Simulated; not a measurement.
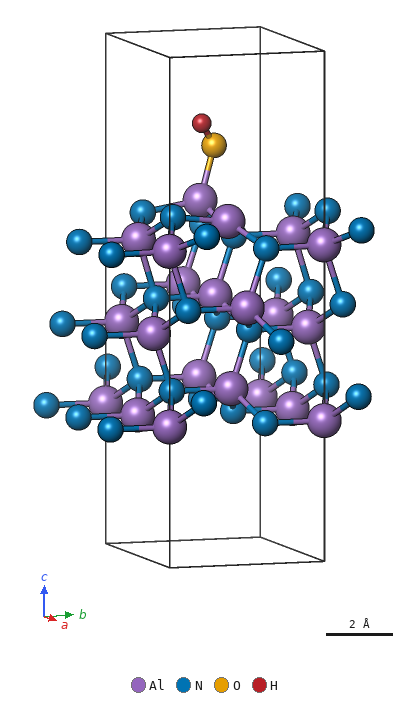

**Figure 1.** The structure (ball-and-stick view of the cell of the calculation, with the vacuum cut short, seen slightly off an axis; bonded neighbours outside the cell are drawn too).

# Run report: Al12HN12O, single-point calculation (part 1 of 2)

- system: Al12HN12O (slab, 26 atoms in the cell)
- method: DFT PBE+D3(BJ), scalar-relativistic, plane waves, PAW, spin-polarised

The structure derives from an entry of the Crystallography Open Database. It belongs to a series of runs on one base structure; here: the whole at its places in the relaxed adsorbed structure. Figures and captions count atoms from 1; the log counts them from 0 in places.

What the program printed:
```
Engine: dft, x86_64-unknown-linux-gnu
Pseudopotentials: kind: paw
Pseudopotential: Al, paw, valence charge 3, recommended cutoff 420 eV (normal), Al.paw
Pseudopotential: N, paw, valence charge 5, recommended cutoff 420 eV (normal), N.paw
Pseudopotential: O, paw, valence charge 6, recommended cutoff 420 eV (normal), O.paw
Pseudopotential: H, paw, valence charge 1, recommended cutoff 420 eV (normal), H.paw
Functional definition: PBE
  parameter kappa = 0.804
  parameter beta = 0.06672455060314922
  exchange = pbe_x(kappa = kappa, mu = beta*pi^2/3)
  correlation = pbe_c(beta = beta)
Crystal: 26 atoms, lattice volume = 779.111 Å³
Basis set: ecut = 420 eV, 15273 PW (Γ), exchange–correlation on 90×72×360 points (8 copies of the dense FFT grid, shifted against one another)
Bands: 78, of which v1, the nominal top of the filled ones, is band 52 counted from 1 (51 counted from 0)
Symmetry: 1 space group operations
k-points: 5 of 9 (time reversal used)
Non-local potential: Al, projectors of the file, l = 0: 2, l = 1: 2, l = 2: 1
Non-local potential: N, projectors of the file, l = 0: 2, l = 1: 2, l = 2: 1
Non-local potential: O, projectors of the file, l = 0: 2, l = 1: 2, l = 2: 1
Non-local potential: H, projectors of the file, l = 0: 2, l = 1: 1
PAW form: soft (Blöchl's): semilocal exchange-correlation on the pseudo side does not see the compensation charge
PAW one-centre angular grid: Al, 110 points (default); XC on 64 Gauss nodes
PAW one-centre angular grid: N, 110 points (default); XC on 64 Gauss nodes
PAW one-centre angular grid: O, 110 points (default); XC on 64 Gauss nodes
PAW one-centre angular grid: H, 110 points (default); XC on 64 Gauss nodes
Initial density: superposition of atomic densities (neutral atoms: chi_scale 0, normalization atom)
Starting moments: Σ|m| = 0.57 μB on 1 of 26 sites
Initial wavefunctions: pseudopotential atomic-orbital guess
Functional: x = pbe(κ = 0.804, μ = 0.2195149727645171), c = pbe(β = 0.06672455060314922)
SCF iter   1: F=—  HF=-11704.470171 eV  |F-HF|=—  |Δ(HF+E_count)|=         —  Δρ=5.38e-2 (↑5.38e-2 ↓5.36e-2)  dr2=1.14e2  dr2_m=3.57e-1  M=0.999 μB ∫|m|=1.024 μB  β_m=1.00  ethr=3.10e-3  p=0.000 e·Å  D=5.44e-7 V/Å  ΔV_dip=-0.00 eV  dr2_dipole=9.46e-2  V_vac-E_F(+/−)=11.52/11.52 eV  ⟨swp⟩=7.9  Hψ=4130  notcnv=0  defer=104
efield: sawtooth ramp at fractional position 0.9712 (placed from the atoms, in the widest stretch of the axis that holds none; the zero of the levels goes with the place), width 0.0400; the density the first Hamiltonian is built on has a dipole p = 0.000 e·Å; the dipole correction subtracts the counter field D = 5.44e-7 V/Å, which shifts the + side's vacuum level by -0.00 eV against the − side's; the planar-averaged density in the ramp window peaks in size at 7.4e-7 e/Å³
preconditioner: auto → Resta (q_TF=auto, 1.947 Å⁻¹)  ε∞=1.9  [insulator: Δε(μ)=0.199 eV  Ē_g=14.327 eV  σ=0.050 eV  W_gap=0.99  n_scr=98 (ndim 8)  ℏωp=13.5 eV  f_vac=0.563  D(μ)=0.10/eV (n_scr^D=0)  ε∞_Penn≈1.9  vacuum switching on, ρ_ref=1.5e-2 e/Å³]
spin=Collinear: Resta preconditioning applied to the charge; magnetization (m = ρ↑ − ρ↓) channel mixes plain (no charge-response kernel on spin).
SCF iter   2: F=—  HF=-11674.453355 eV  |F-HF|=—  |Δ(HF+E_count)|=    3.00e1  Δρ=1.91e-2 (↑1.91e-2 ↓1.91e-2)  dr2=1.60e1  dr2_m=8.08e-3  M=0.898 μB ∫|m|=0.954 μB  β_m=0.30  ethr=3.10e-3  p=-0.161 e·Å  D=-3.75e-2 V/Å  ΔV_dip=0.94 eV  dr2_dipole=9.85e-2  V_vac-E_F(+/−)=8.38/7.44 eV  ⟨swp⟩=3.8  Hψ=1922  notcnv=0  defer=212  κ⁻¹=1.0e0(r=1)
SCF iter   3: F=—  HF=-11670.657941 eV  |F-HF|=—  |Δ(HF+E_count)|=    3.80e0  Δρ=1.13e-2 (↑1.13e-2 ↓1.12e-2)  dr2=2.40e0  dr2_m=2.66e-3  M=1.000 μB ∫|m|=1.063 μB  β_m=0.30  ethr=3.10e-3  p=-0.377 e·Å  D=-8.76e-2 V/Å  ΔV_dip=2.21 eV  dr2_dipole=1.51e-1  V_vac-E_F(+/−)=6.85/4.64 eV  ⟨swp⟩=5.6  Hψ=1791  notcnv=0  defer=198  κ⁻¹=4.9e-2(r=2)
SCF iter   4: F=—  HF=-11670.325132 eV  |F-HF|=—  |Δ(HF+E_count)|=   3.33e-1  Δρ=7.74e-3 (↑7.74e-3 ↓7.74e-3)  dr2=1.03e0  dr2_m=2.18e-3  M=1.000 μB ∫|m|=1.057 μB  β_m=0.30  ethr=2.33e-3  p=-0.183 e·Å  D=-4.24e-2 V/Å  ΔV_dip=1.07 eV  dr2_dipole=3.08e-3  V_vac-E_F(+/−)=6.27/5.21 eV  ⟨swp⟩=2.8  Hψ=829  notcnv=0  defer=209  κ⁻¹=7.4e-3(r=3)
SCF iter   5: F=—  HF=-11670.253808 eV  |F-HF|=—  |Δ(HF+E_count)|=   7.13e-2  Δρ=1.13e-2 (↑3.76e-3 ↓1.13e-2)  dr2=7.03e0  dr2_m=1.95e-1  M=0.339 μB ∫|m|=0.486 μB  β_m=0.30  ethr=1.00e-3  p=-0.050 e·Å  D=-1.16e-2 V/Å  ΔV_dip=0.29 eV  dr2_dipole=2.10e0  V_vac-E_F(+/−)=5.44/5.15 eV  ⟨swp⟩=4.5  Hψ=1194  notcnv=0  defer=217  κ⁻¹=1.4e-3(r=4)
SCF iter   6: F=—  HF=-11670.564589 eV  |F-HF|=—  |Δ(HF+E_count)|=   3.11e-1  Δρ=1.49e-2 (↑5.57e-3 ↓1.49e-2)  dr2=1.41e1  dr2_m=2.46e-1  M=0.077 μB ∫|m|=0.292 μB  β_m=0.30  ethr=1.00e-3  p=-0.031 e·Å  D=-7.24e-3 V/Å  ΔV_dip=0.18 eV  dr2_dipole=4.14e0  V_vac-E_F(+/−)=5.35/5.16 eV  ⟨swp⟩=2.3  Hψ=783  notcnv=0  defer=214  κ⁻¹=1.6e-4(r=5)
SCF iter   7: F=—  HF=-11670.106537 eV  |F-HF|=—  |Δ(HF+E_count)|=   4.58e-1  Δρ=3.57e-3 (↑3.57e-3 ↓1.58e-3)  dr2=2.94e-1  dr2_m=2.83e-2  M=0.924 μB ∫|m|=0.959 μB  β_m=1.00  ethr=1.00e-3  p=-0.176 e·Å  D=-4.08e-2 V/Å  ΔV_dip=1.03 eV  dr2_dipole=5.00e-2  V_vac-E_F(+/−)=5.94/4.92 eV  ⟨swp⟩=4.6  Hψ=1110  notcnv=0  defer=204  κ⁻¹=4.7e-5(r=6)
SCF iter   8: F=—  HF=-11670.141690 eV  |F-HF|=—  |Δ(HF+E_count)|=   3.52e-2  Δρ=2.13e-3 (↑2.13e-3 ↓9.84e-4)  dr2=6.25e-2  dr2_m=1.39e-2  M=0.994 μB ∫|m|=1.052 μB  β_m=1.00  ethr=2.85e-4  p=-0.149 e·Å  D=-3.47e-2 V/Å  ΔV_dip=0.87 eV  dr2_dipole=1.29e-2  V_vac-E_F(+/−)=5.78/4.91 eV  ⟨swp⟩=3.3  Hψ=868  notcnv=0  defer=199  κ⁻¹=2.7e-5(r=7)
SCF iter   9: F=—  HF=-11670.159094 eV  |F-HF|=—  |Δ(HF+E_count)|=   1.74e-2  Δρ=1.19e-3 (↑1.10e-3 ↓1.19e-3)  dr2=3.89e-3  dr2_m=8.63e-3  M=1.000 μB ∫|m|=1.079 μB  β_m=1.00  ethr=6.06e-5  p=-0.144 e·Å  D=-3.34e-2 V/Å  ΔV_dip=0.84 eV  dr2_dipole=4.95e-4  V_vac-E_F(+/−)=5.71/4.87 eV  ⟨swp⟩=2.0  Hψ=1046  notcnv=0  defer=199  κ⁻¹=1.3e-5(r=8)
SCF iter  10: F=—  HF=-11670.169076 eV  |F-HF|=—  |Δ(HF+E_count)|=   9.98e-3  Δρ=6.44e-4 (↑2.74e-4 ↓6.44e-4)  dr2=8.66e-3  dr2_m=1.12e-3  M=1.000 μB ∫|m|=1.081 μB  β_m=1.00  ethr=3.78e-6  p=-0.140 e·Å  D=-3.26e-2 V/Å  ΔV_dip=0.82 eV  dr2_dipole=1.89e-3  V_vac-E_F(+/−)=5.67/4.85 eV  ⟨swp⟩=2.2  Hψ=1215  notcnv=0  defer=199  κ⁻¹=1.1e-5(r=8)
SCF iter  11: F=—  HF=-11670.173020 eV  |F-HF|=—  |Δ(HF+E_count)|=   3.94e-3  Δρ=3.65e-4 (↑1.86e-4 ↓3.65e-4)  dr2=9.62e-3  dr2_m=9.10e-5  M=1.000 μB ∫|m|=1.077 μB  β_m=1.20  ethr=3.78e-6  p=-0.142 e·Å  D=-3.30e-2 V/Å  ΔV_dip=0.83 eV  dr2_dipole=2.55e-3  V_vac-E_F(+/−)=5.66/4.83 eV  ⟨swp⟩=2.1  Hψ=1067  notcnv=0  defer=199
Mixer restart at iter 11: flushing history
spin-set hold released at iteration 11 (site moments contracting): the magnetisation degrees of freedom join the quasi-Newton model from the next iteration; the mixer history was flushed
SCF iter  12: F=—  HF=-11670.173341 eV  |F-HF|=—  |Δ(HF+E_count)|=   3.20e-4  Δρ=1.80e-4 (↑1.69e-4 ↓1.80e-4)  dr2=7.06e-4  dr2_m=4.54e-5  M=0.998 μB ∫|m|=1.073 μB  β_m=1.20  ethr=3.78e-6  p=-0.118 e·Å  D=-2.74e-2 V/Å  ΔV_dip=0.69 eV  dr2_dipole=5.54e-5  V_vac-E_F(+/−)=5.59/4.90 eV  ⟨swp⟩=2.4  Hψ=1042  notcnv=0  defer=199  κ⁻¹=1.0e0(r=1)
density mixer auto → broyden: gapped, with many states about μ (density of states about μ 0.64 of a free-electron gas's, 98 screened modes)
SCF iter  13: F=—  HF=-11670.174645 eV  |F-HF|=—  |Δ(HF+E_count)|=   1.30e-3  Δρ=9.47e-5 (↑9.47e-5 ↓9.25e-5)  dr2=2.13e-4  dr2_m=1.16e-6  M=0.999 μB ∫|m|=1.073 μB  β_m=1.20  ethr=6.85e-7  p=-0.121 e·Å  D=-2.81e-2 V/Å  ΔV_dip=0.71 eV  dr2_dipole=7.46e-7  V_vac-E_F(+/−)=5.60/4.90 eV  ⟨swp⟩=2.2  Hψ=1236  notcnv=0  defer=200  κ⁻¹=7.3e-3(r=2)
SCF iter  14: F=—  HF=-11670.175724 eV  |F-HF|=—  |Δ(HF+E_count)|=   1.08e-3  Δρ=4.72e-5 (↑4.62e-5 ↓4.72e-5)  dr2=5.38e-5  dr2_m=3.49e-7  M=0.999 μB ∫|m|=1.073 μB  β_m=1.20  ethr=2.06e-7  p=-0.120 e·Å  D=-2.80e-2 V/Å  ΔV_dip=0.70 eV  dr2_dipole=1.77e-8  V_vac-E_F(+/−)=5.60/4.90 eV  ⟨swp⟩=2.0  Hψ=1027  notcnv=0  defer=200  κ⁻¹=2.9e-3(r=3)
SCF iter  15: F=—  HF=-11670.176028 eV  |F-HF|=—  |Δ(HF+E_count)|=   3.04e-4  Δρ=1.69e-5 (↑1.69e-5 ↓1.64e-5)  dr2=7.27e-6  dr2_m=1.28e-7  M=0.999 μB ∫|m|=1.073 μB  β_m=1.20  ethr=5.22e-8  p=-0.120 e·Å  D=-2.79e-2 V/Å  ΔV_dip=0.70 eV  dr2_dipole=2.41e-7  V_vac-E_F(+/−)=5.60/4.90 eV  ⟨swp⟩=2.5  Hψ=1173  notcnv=0  defer=200  κ⁻¹=3.4e-4(r=4)
SCF iter  16: F=—  HF=-11670.176041 eV  |F-HF|=—  |Δ(HF+E_count)|=   1.32e-5  Δρ=1.02e-5 (↑7.40e-6 ↓1.02e-5)  dr2=1.91e-6  dr2_m=4.80e-8  M=0.999 μB ∫|m|=1.073 μB  β_m=1.20  ethr=7.06e-9  p=-0.120 e·Å  D=-2.79e-2 V/Å  ΔV_dip=0.70 eV  dr2_dipole=1.99e-7  V_vac-E_F(+/−)=5.60/4.90 eV  ⟨swp⟩=2.5  Hψ=1079  notcnv=0  defer=200  κ⁻¹=3.5e-5(r=5)
SCF iter  17: F=—  HF=-11670.176042 eV  |F-HF|=—  |Δ(HF+E_count)|=   9.14e-7  Δρ=4.53e-6 (↑4.53e-6 ↓4.42e-6)  dr2=5.11e-7  dr2_m=1.04e-8  M=0.999 μB ∫|m|=1.073 μB  β_m=1.20  ethr=1.86e-9  p=-0.120 e·Å  D=-2.79e-2 V/Å  ΔV_dip=0.70 eV  dr2_dipole=7.91e-8  V_vac-E_F(+/−)=5.60/4.90 eV  ⟨swp⟩=2.1  Hψ=974  notcnv=0  defer=200  κ⁻¹=1.4e-5(r=6)
SCF iter  18: F=—  HF=-11670.176043 eV  |F-HF|=—  |Δ(HF+E_count)|=   2.49e-7  Δρ=1.85e-6 (↑1.21e-6 ↓1.85e-6)  dr2=1.07e-7  dr2_m=3.53e-9  M=0.999 μB ∫|m|=1.073 μB  β_m=1.20  ethr=4.97e-10  p=-0.120 e·Å  D=-2.79e-2 V/Å  ΔV_dip=0.70 eV  dr2_dipole=2.47e-8  V_vac-E_F(+/−)=5.60/4.90 eV  ⟨swp⟩=2.0  Hψ=1009  notcnv=0  defer=200  κ⁻¹=1.8e-6(r=7)
SCF iter  19: F=-11670.176043 eV  HF=-11670.176043 eV  |F-HF|=2.18e-8  |Δ(HF+E_count)|=   1.43e-7  Δρ=6.79e-7 (↑6.00e-7 ↓6.79e-7)  dr2=1.08e-8  dr2_m=1.93e-10  M=0.999 μB ∫|m|=1.073 μB  ethr=9.71e-11  p=-0.120 e·Å  D=-2.79e-2 V/Å  ΔV_dip=0.70 eV  dr2_dipole=1.27e-9  V_vac-E_F(+/−)=5.60/4.90 eV  ⟨swp⟩=32.2  Hψ=7721  notcnv=0
SCF 1 converged in 19 iterations: F = -11670.176043 eV  dr2 = 1.08e-8
  greatest PAW one-centre occupation: 0.863 electrons in one spin orbital (limit 2), on the O atom at site 24 (counted from 0), in its partial waves of l = 0
```

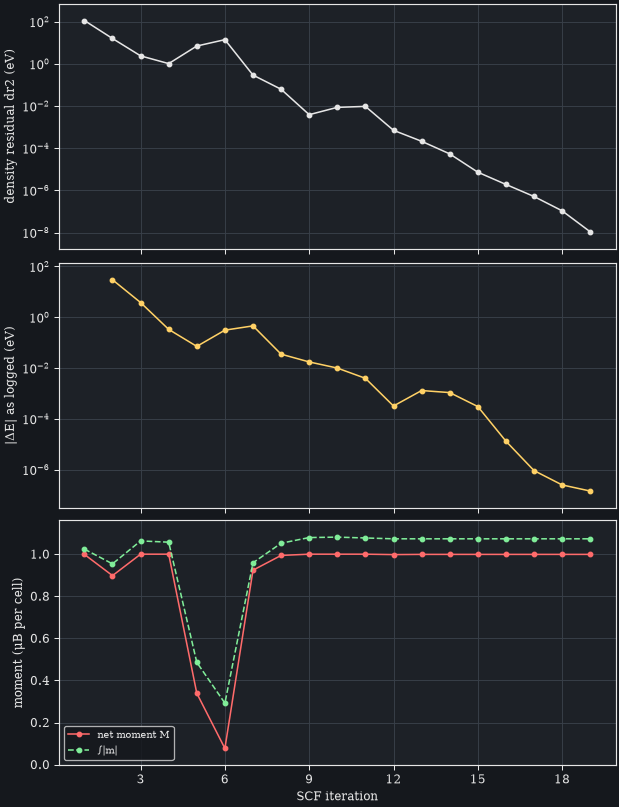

**Figure 2.** Convergence of the self-consistent field: density residual dr2, size of the energy change and magnetic moment against the SCF iteration. The residual falls unevenly and jumps up by a factor of two or more 3 times on the way down. The net moment starts and ends at 1.0 μB per cell, with excursions between 0.1 and 1.0 on the way.

```
this state was not tested for a lower state beside it, because the mixer in use, unlike msr1, does not test its closes by its own steps (another_mixer; see scf.mixing.algorithm and scf.lower_state_search)
SCF converged after 19 iterations
Magnetization: 0.9986 μB (51.9993 up, 51.0007 down)
Absolute magnetization: 1.0750 μB (∫|ρ↑−ρ↓|, with the PAW one-centre terms)
Spin contamination: 0.0038 ħ² per cell (⟨S²⟩ above its minimum at these occupations)
Per-site moments (μB) at R_I (Å): [(4.8189314225221955e-5, 0.7792480985185555), (6.737771575780944e-5, 0.7792480985185553), (0.003884107186233042, 0.7792480985185555), (0.0038769833459423595, 0.7792480985185553), (-4.55277523940205e-6, 0.7792480985185553), (3.110825276569527e-5, 0.7792480985185555), (0.0056556543951188885, 0.7792480985185553), (0.0011421499732282632, 0.7792480985185555), (0.0029969937790623076, 0.7752183684826423), (7.483160915457258e-5, 0.7739700124569242), (0.002914004039185583, 0.7776325022260787), (0.0011600470462278204, 0.771053428047537), (8.087168255319657e-5, 0.771053428047537), (5.524436129573309e-5, 0.7725536091932383), (0.03594831459742596, 0.7739700124569242), (0.03829168604539087, 0.7743158919250527), (-0.00030383499147394185, 0.7520365020697043), (-0.00018248009519416527, 0.7516069515273824), (0.013389749431866002, 0.7578604071456024), (0.012396221869655189, 0.7597589738348258), (-0.0008303348017269794, 0.714684694646629), (0.00011679145306592408, 0.7339508061912385), (0.5217277704187219, 0.7650821621926689), (0.013135986130502668, 0.7339508061912385), (0.014736960782358258, 0.39775893054912537), (0.00021484630165466447, 0.39775893054912537)]
Free energy (F): -11670.176043 eV
Harris-Foulkes:  -11670.176043 eV  (|F-HF|=2.18e-8)
Internal energy: -11670.175618 eV  (E = F + TS)
E sigma→0 (E₀):  -11670.175830 eV
Entropy (-TS):   -0.000425 eV (-0.016 meV/atom)
Fermi energy:    -0.988840 eV
Dipole field:    D = -0.027867 V/Å  (p = -0.119986 e·Å, saw-weighted, corrected)
Work function:   Φ+ = 5.5991 eV   Φ− = 4.8978 eV
Levels:          The Fermi level and band energies are counted from a zero that moves with the ramp; work functions are not
--- Per-component energies (eV) ---
  E_band       = -694.894713
  E_kinetic    = 2083.045311
  E_local      = -59197.476376  (includes V_loc(G=0)·N_el)
  E_nonlocal   = 717.777168
  E_hartree    = 28703.840889
  E_xc         = -1295.721281
  E_vxc        = -1388.668300  (∫ρ·V_xc dr)
  E_paw        = -7299.632185  (= ΣΔE_a)
  E_vpaw       = -314.663916  (= ΣTr[D̂ρ^β])
  E_aug_tail   = 0.002410  (compensation charges beyond the density's cutoff)
  E_efield     = 0.001672  (sawtooth field / dipole correction)
  E_vefield    = -2.590794  (∫n·V_field dr)
  E_ewald      = 24622.932866
  E_disp       = -4.946092  (pairwise vdW)
  E_smearing   = -0.000425  (= −TS)
  E_closure    = -0.000000  (closes the sum)
  Σ components = -11670.176043   (vs F -11670.176043, Δ=0.00e0)
```

The PBE+D3(BJ) single point behind this (26 atoms in its input) took 73 s of wall time on 4 threads of Intel Xeon at 2.5 GHz (Skylake/Cascade Lake), with a peak memory of 1.8 GiB. Launch command: `dft run input.yaml --threads 4 --pin off --max-ram 10240MiB --backend cpu --events-out ev --progress --plain --runs-dir out`. The host was shared, and the program was a development build.
